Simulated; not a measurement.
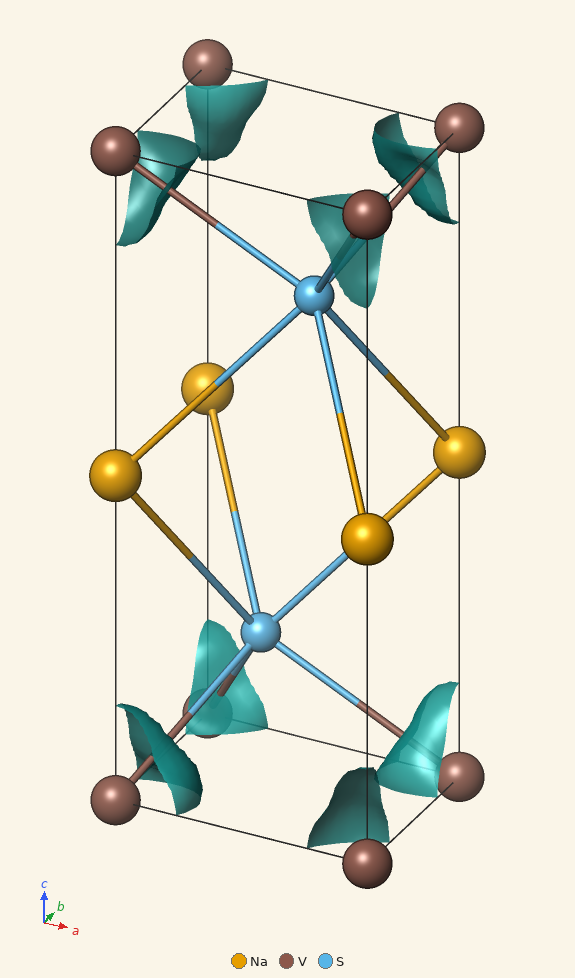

Figure. NaVS$_{2}$. Density of the Kohn–Sham states from 0.0 to +1.2 eV about the Fermi level (the empty states just over the Fermi level), scaled to one electron a cell: teal surface at 0.08 1/Å³, in the conventional cell seen slightly off an axis.

Space group P-3m1; not relaxed (largest force 0.4 eV/Å); the calculation finds a residual pressure of about −6 GPa at this fixed cell; spin-polarised. Net moment 2.0 μB in the 4-atom cell of the calculation; other magnetic orders weren't tried. The cell comes from a database of computed structures, not from a measurement.

Method: DFT LDA, scalar-relativistic, plane waves, PAW.

Core electrons are frozen (PAW), so the fields are smoothed inside the atomic spheres.

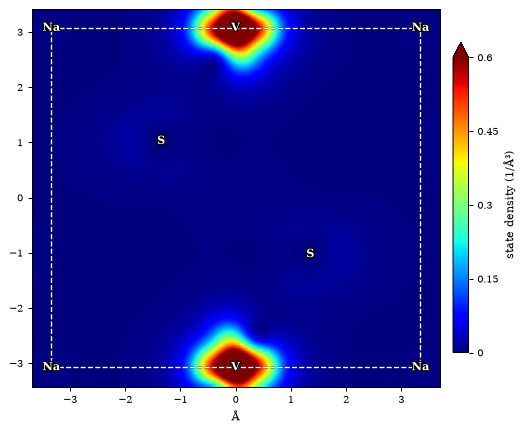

Second picture: a map on the (110) plane of the conventional cell.

Q: Which atoms and orbitals make up these states?

A: Projected on a minimal set of atomic orbitals (Löwdin), they are V 3d (85 %) and S 3p (10 %).
- In space (atomic cells sized by Bader volumes) the density divides as V about 70 %, S about 30 % and Na little.
- It nearly vanishes midway along the shortest Na–S contact.
- Its net spin polarisation is −8 % (up less down).
- Little of the density lies between the atoms' surroundings.

Of two timed runs behind this (inputs of 4 atoms), the shorter took 7.3 s of wall time and the longer 36 s, on 2 threads of Arm Neoverse N1. Launch command: `dft run input.yaml --threads 2 --pin off --max-ram 4096MiB --backend cpu --events-out ev --progress --plain --runs-dir out`. The hosts were shared, so the times are rough. The program was a development build.
